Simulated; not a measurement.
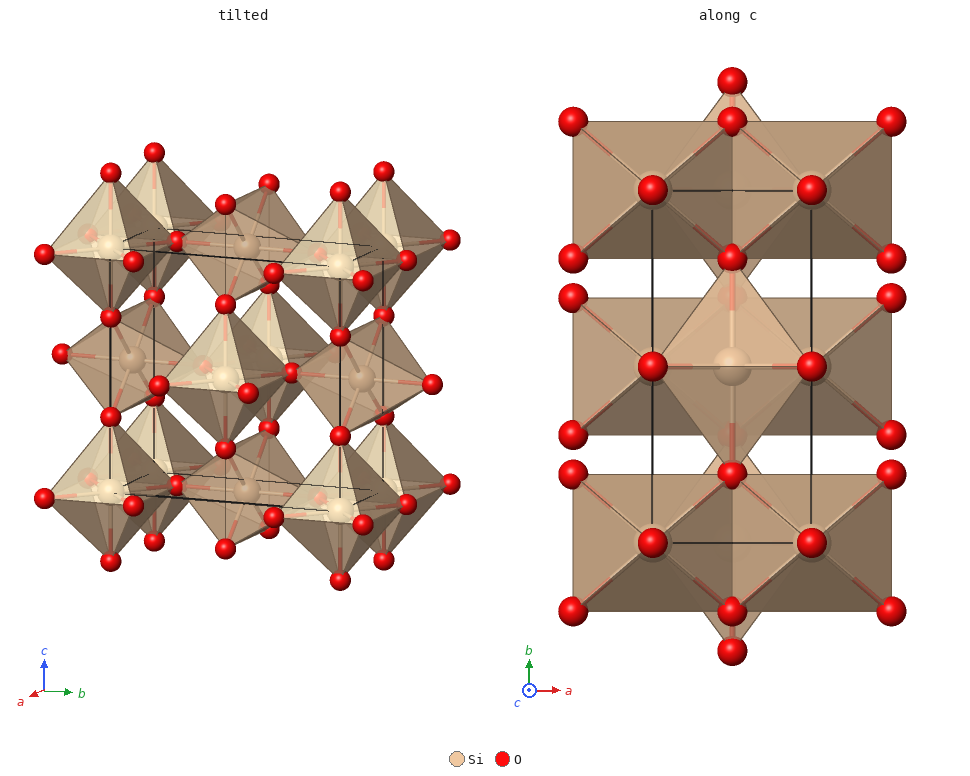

Shown here is a polyhedral view of the crystal, taken slightly off an axis and along the c axis. The conventional unit cell is outlined; an atom on or near a face, edge or corner is repeated at each equivalent position. Some neighbours outside the box are added.

SiO₂, space group Amm2 (No. 38), a = 2.67 Å, b = 5.92 Å, c = 5.92 Å, α = 90.00°, β = 90.00°, γ = 90.00°.

The numbers come from DFT r2SCAN, scalar-relativistic, plane waves, PAW, using cutoff 500 eV, k-points about 0.29 Å⁻¹ apart, Gaussian smearing of 0.05 eV, no spin polarisation.

Does it come out as a metal, or with a gap?

Answer. An insulator at this level, with a gap of 6.13 eV on the k-mesh (the true edges may lie between mesh points, so the gap can be somewhat smaller).

Would the cell expand or shrink if it could?

Answer. The computed pressure is -0.4 GPa (stretched: it would shrink). The stress isn't hydrostatic: its largest component is 2.6 GPa in size.

Its origin is a structure listed in the Materials Project. The cell was then strained or its atoms displaced on purpose. It went into a calculation with the program.

At this level of theory the run's own cell isn't at rest (force components up to 3.3 eV/Å), so its distances can differ from those at equilibrium, the more so the softer the solid.

Run time: the r2SCAN single point behind this (6 atoms in its input) took 6.8 s of wall time on one thread of Intel Xeon 6975P-C (Granite Rapids), with a peak memory of 0.47 GiB. Command: `dft run input.yaml --threads 1 --pin off --max-ram 2560MiB --backend cpu --events-out ev --progress --plain --runs-dir out`. The host was shared with other jobs. The program was a development build.
